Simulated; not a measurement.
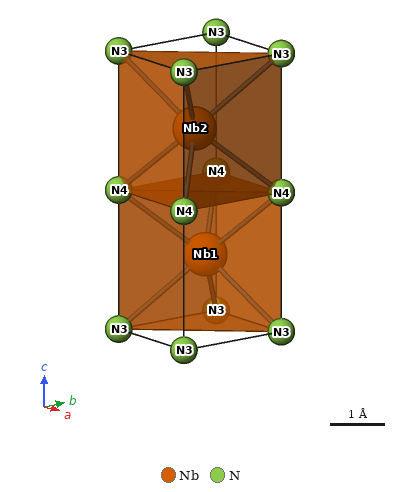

**Figure 1.** The structure (polyhedral view of the cell of the calculation, seen slightly off an axis; polyhedra are completed across the faces of the cell; atoms are numbered from 1 in the order of the input).

# Two runs on NbN

System: NbN (P6₃/mmc, 4 atoms in the cell).
Method of run 1: DFT, PBE, plane waves, PAW, Ueff = 3 eV on Nb d, no spin polarisation.

The structure derives from an entry of the Crystallography Open Database. Text and figures count atoms from 1; the logs count them from 0 in places.

Input, run 1:
```yaml
crystal:
  lattice:
    - [3.0674103667, 0.0, 0.0]
    - [-1.5337051834, 2.6564553014, 0.0]
    - [0.0, 0.0, 5.2676333735]
  atoms:
    - { symbol: Nb, position: [0.3333333333, 0.6666666667, 0.25] }
    - { symbol: Nb, position: [0.6666666667, 0.3333333333, 0.75] }
    - { symbol: "N", position: [0.0, 0.0, 0.0] }
    - { symbol: "N", position: [0.0, 0.0, 0.5] }
basis:
  ecutwfc: 420
kpoints:
  mp_grid: { grid: [24, 24, 10], shift: [0.5, 0.5, 0.5] }
hamiltonian:
  xc: pbe
  hubbard: { sites: [{ species: Nb, l: d, u_eff: 3.0 }], double_counting: amf }
scf:
  occupations: { method: gaussian, width: 0.15 }
output:
  forces: true
  eigenvalues: true
  stress: true
```

Command:
```bash
dft run input.yaml --threads 1 --pin off --max-ram 2560MiB --backend cpu --events-out ev --progress --plain --runs-dir out
```

Hardware: 1 thread of AMD EPYC (Zen 5), 64 GiB of memory available, shared host.

Output, shortened to warnings, some set-up lines, iterations and results (run 1):
```
Warning: crystal.symmetry: narrowed to the stabiliser of the k-point mesh — unitary ops 24 → 8; excluded 16 operations that carry a point of the 24×24×10 mesh (shift [0.5, 0.5, 0.5]) off the mesh (the run samples exactly the mesh kpoints.mp_grid names, as under crystal.symmetry.detect: false, and its converged state has the mesh's symmetry, not the crystal's; ε∞, the Born charges and the force …
Basis set: ecut = 420 eV, 845 PW (Γ), exchange–correlation on 48×48×72 points (8 copies of the dense FFT grid, shifted against one another)
Symmetry: 8 space group operations
k-points: 780 of 5760
Initial density: superposition of atomic densities (chi_scale 0.1, normalization cell, long waves of neutral atoms under a Hubbard term (reshape's long-wave potential 0.00 eV rms, cloud 2.35 Å wide))
[...]
SCF iter   1: F=—  HF=-9878.287674 eV  |F-HF|=—  |Δ(HF+E_count)|=         —  Δρ=1.06e-1  dr2=6.30e0  ethr=3.10e-3  ⟨swp⟩=5.1  Hψ=153923  notcnv=0
SCF iter   2: F=—  HF=-9877.029421 eV  |F-HF|=—  |Δ(HF+E_count)|=    1.26e0  Δρ=4.24e-2  dr2=4.96e-1  ethr=3.10e-3  ⟨swp⟩=2.1  Hψ=38988  notcnv=0  defer=1664
SCF iter   3: F=—  HF=-9876.986799 eV  |F-HF|=—  |Δ(HF+E_count)|=   4.26e-2  Δρ=2.17e-2  dr2=1.06e-1  ethr=1.38e-3  ⟨swp⟩=2.0  Hψ=30273  notcnv=0  defer=1720
SCF iter   4: F=—  HF=-9876.990228 eV  |F-HF|=—  |Δ(HF+E_count)|=   3.43e-3  Δρ=2.70e-3  dr2=1.25e-3  ethr=2.95e-4  ⟨swp⟩=2.6  Hψ=33382  notcnv=0  defer=1716
SCF iter   5: F=—  HF=-9876.991159 eV  |F-HF|=—  |Δ(HF+E_count)|=   9.31e-4  Δρ=5.61e-4  dr2=7.27e-5  ethr=3.48e-6  ⟨swp⟩=2.5  Hψ=32666  notcnv=0  defer=1716
SCF iter   6: F=—  HF=-9876.991170 eV  |F-HF|=—  |Δ(HF+E_count)|=   1.15e-5  Δρ=8.44e-5  dr2=2.10e-6  ethr=2.02e-7  ⟨swp⟩=2.4  Hψ=32977  notcnv=0  defer=1717
SCF iter   7: F=-9876.991171 eV  HF=-9876.991171 eV  |F-HF|=1.19e-9  |Δ(HF+E_count)|=   6.17e-7  Δρ=1.72e-5  dr2=7.82e-8  ethr=2.78e-10  ⟨swp⟩=8.6  Hψ=94895  notcnv=0
SCF 1 converged in 7 iterations: F = -9876.991171 eV  dr2 = 7.82e-8
SCF converged after 7 iterations
Free energy (F): -9876.991171 eV
Harris-Foulkes:  -9876.991171 eV  (|F-HF|=1.19e-9)
Internal energy: -9876.980598 eV  (E = F + TS)
E sigma→0 (E₀):  -9876.985884 eV
Entropy (-TS):   -0.010573 eV (-2.643 meV/atom)
Fermi energy:    20.056510 eV
--- Per-component energies (eV) ---
  E_band       = -30.177722
  E_kinetic    = 1055.913547
  E_local      = -1467.109632  (includes V_loc(G=0)·N_el)
  E_nonlocal   = 327.073749
  E_hartree    = 444.288869
  E_xc         = -474.215563
  E_vxc        = -582.875810  (∫ρ·V_xc dr)
  E_hubbard    = -0.268000  (on-site DFT+U / exact-exchange correction)
  E_vhub       = -0.536060  (the Hubbard potential's part of the band-sum identity)
  E_paw        = -6399.994810  (= ΣΔE_a)
  E_vpaw       = -251.219125  (= ΣTr[D̂ρ^β])
  E_aug_tail   = 0.000199  (compensation charges beyond the density's cutoff)
  E_ewald      = -3362.668957
  E_smearing   = -0.010573  (= −TS)
  E_closure    = 0.000000  (closes the sum)
  Σ components = -9876.991171   (vs F -9876.991171, Δ=0.00e0)
DFT+U double counting: amf (around mean field; hamiltonian.hubbard.double_counting)
--- Forces (eV/Å), atoms counted from 1 ---
  atom   1  Nb    -0.00106059     0.00061233     0.00000000
  atom   2  Nb     0.00106059    -0.00061233     0.00000000
  atom   3  N     -0.00000000    -0.00000000     0.00000000
  atom   4  N     -0.00000000     0.00000000     0.00000000
  max |Σ_I F_I| component: 1.39e-17 eV/Å
--- Stress (GPa, compression-positive) ---
      -11.257593       0.008395      -0.000000
        0.008395     -11.247899       0.000000
       -0.000000       0.000000      27.038058
  P = ⅓ Tr σ = 1.5109 GPa (15.109 kbar)
Occupation matrices written to [file]
```

The input of run 2 differs as follows (lines with − go, lines with + come):
```diff
-  mp_grid: { grid: [24, 24, 10], shift: [0.5, 0.5, 0.5] }
+  mp_grid: { grid: [24, 24, 10] }
-  hubbard: { sites: [{ species: Nb, l: d, u_eff: 3.0 }], double_counting: amf }
```

What does this change do to the results?

The total energies belong to different models, so their difference says nothing on which is more stable or more accurate. The pressure goes from 1.51 to 0.73 GPa. The SCF takes 6 iterations against 7. The irreducible k-points go from 780 to 366. On the same kind of shared host run 2 took about 0.21 times as long. The two runs start from different initial densities, which also moves the count.

Output, shortened to warnings, some set-up lines, iterations and results (run 2):
```
Basis set: ecut = 420 eV, 845 PW (Γ), exchange–correlation on 48×48×72 points (8 copies of the dense FFT grid, shifted against one another)
Symmetry: 24 space group operations
k-points: 366 of 5760
Initial density: superposition of atomic densities (neutral atoms: chi_scale 0, normalization atom), corrected by the library's trained network
[...]
SCF iter   1: F=—  HF=-9876.779100 eV  |F-HF|=—  |Δ(HF+E_count)|=         —  Δρ=1.16e-2  dr2=2.85e-2  ethr=1.77e-3  ⟨swp⟩=5.0  Hψ=34704  notcnv=0
SCF iter   2: F=—  HF=-9876.777248 eV  |F-HF|=—  |Δ(HF+E_count)|=   1.85e-3  Δρ=6.73e-3  dr2=9.55e-3  ethr=7.92e-5  ⟨swp⟩=1.0  Hψ=10980  notcnv=0
SCF iter   3: F=—  HF=-9876.776981 eV  |F-HF|=—  |Δ(HF+E_count)|=   2.67e-4  Δρ=1.94e-3  dr2=1.66e-3  ethr=2.65e-5  ⟨swp⟩=2.5  Hψ=11644  notcnv=0
SCF iter   4: F=—  HF=-9876.776666 eV  |F-HF|=—  |Δ(HF+E_count)|=   3.15e-4  Δρ=5.13e-4  dr2=7.07e-5  ethr=4.62e-6  ⟨swp⟩=2.0  Hψ=11293  notcnv=0
SCF iter   5: F=—  HF=-9876.776672 eV  |F-HF|=—  |Δ(HF+E_count)|=   6.70e-6  Δρ=6.63e-5  dr2=8.96e-7  ethr=1.96e-7  ⟨swp⟩=2.7  Hψ=13948  notcnv=0
SCF iter   6: F=-9876.776673 eV  HF=-9876.776673 eV  |F-HF|=4.87e-9  |Δ(HF+E_count)|=   3.97e-7  Δρ=1.13e-5  dr2=3.57e-8  ethr=2.78e-10  ⟨swp⟩=6.0  Hψ=35045  notcnv=0
SCF 1 converged in 6 iterations: F = -9876.776673 eV  dr2 = 3.57e-8
SCF converged after 6 iterations
Free energy (F): -9876.776673 eV
Harris-Foulkes:  -9876.776673 eV  (|F-HF|=4.87e-9)
Internal energy: -9876.764004 eV  (E = F + TS)
E sigma→0 (E₀):  -9876.770338 eV
Entropy (-TS):   -0.012669 eV (-3.167 meV/atom)
Fermi energy:    20.164735 eV
--- Per-component energies (eV) ---
  E_band       = -29.801931
  E_kinetic    = 1055.695006
  E_local      = -1466.802476  (includes V_loc(G=0)·N_el)
  E_nonlocal   = 326.952863
  E_hartree    = 444.168555
  E_xc         = -474.151840
  E_vxc        = -582.801861  (∫ρ·V_xc dr)
  E_paw        = -6399.957355  (= ΣΔE_a)
  E_vpaw       = -251.181704  (= ΣTr[D̂ρ^β])
  E_aug_tail   = 0.000200  (compensation charges beyond the density's cutoff)
  E_ewald      = -3362.668957
  E_smearing   = -0.012669  (= −TS)
  E_closure    = 0.000000  (closes the sum)
  Σ components = -9876.776673   (vs F -9876.776673, Δ=0.00e0)
--- Forces (eV/Å), atoms counted from 1 ---
  atom   1  Nb     0.00000000     0.00000000     0.00000000
  atom   2  Nb     0.00000000    -0.00000000     0.00000000
  atom   3  N      0.00000000     0.00000000    -0.00000000
  atom   4  N      0.00000000     0.00000000     0.00000000
  max |Σ_I F_I| component: 2.78e-17 eV/Å
--- Stress (GPa, compression-positive) ---
      -10.951214      -0.000000       0.000000
       -0.000000     -10.951214      -0.000000
        0.000000      -0.000000      24.106519
  P = ⅓ Tr σ = 0.7347 GPa (7.347 kbar)
```

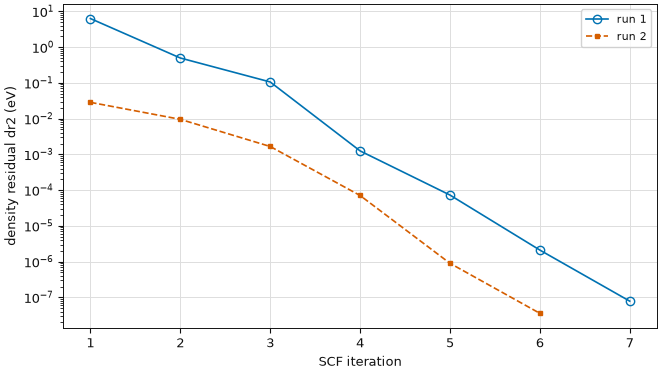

**Figure 2.** Convergence of the two runs: density residual dr2 against the SCF iteration. Run 1 takes 7 iterations in all, and run 2 takes 6.

The two runs side by side:

| quantity | run 1 | run 2 |
| --- | --- | --- |
| outcome | converged | converged |
| free energy per atom (eV) | −2469.2478 | −2469.1942 |
| energy per atom, smearing taken to zero (eV) | −2469.2465 | −2469.1926 |
| gap on the mesh (eV) | 0.00 | 0.00 |
| pressure (GPa) | 1.51 | 0.73 |
| largest force (eV/Å) | 0.001 | 0.000 |
| SCF iterations | 7 | 6 |
| irreducible k-points | 780 | 366 |
| plane waves at Γ | 845 | 845 |
| wall time (shared host) | 23 s | 4.9 s |

For run 1: Warnings: the k-point mesh lowers the symmetry that the run can use.
